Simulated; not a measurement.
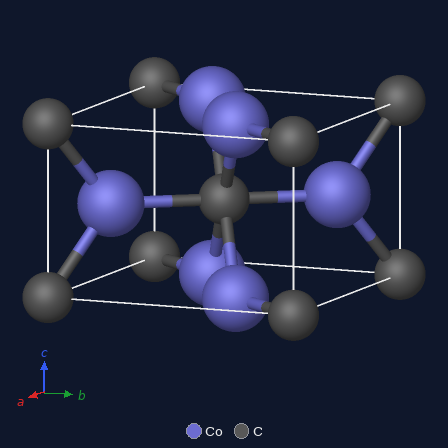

System: Co₂C, space group Pnnm (No. 58). The picture shows the conventional cell.

The cell holds 6 atoms.

How it was computed, with an electronic-structure code: volume and cell lengths of one structure relaxed by several density functionals; plane waves with PAW datasets, Γ-centred k mesh. All runs: no spin polarisation.

occupations Gaussian; smearing width 0.1 eV.

The space group named is that of the starting cell.

Describe the result: the volume by functional. The cases: PBE; LDA; PBE+D3(BJ).

LDA gives 8.554 Å³/atom, PBE+D3(BJ) 8.887 Å³/atom and PBE 9.102 Å³/atom.

```json
{"functional": "PBE", "volume (Å³/atom)": "9.102"}
{"functional": "LDA", "volume (Å³/atom)": "8.554"}
{"functional": "PBE+D3(BJ)", "volume (Å³/atom)": "8.887"}
```

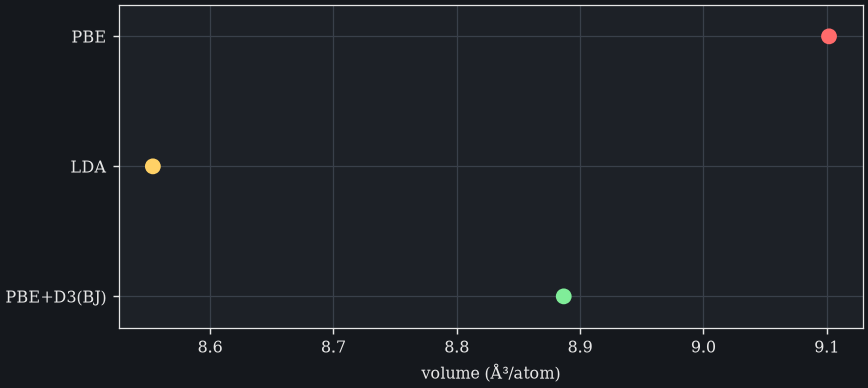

Caveats: no spin polarisation, a magnetic state may lie lower.

Wall times with 6 atoms in the input, where recorded: PBE cell relaxation, 70 s; PBE+D3(BJ) cell relaxation, 1.8 min; LDA cell relaxation, 1.9 min. They ran on one thread (processor not recorded). The times give a sense of scale, and aren't a controlled comparison. The program was a development build.
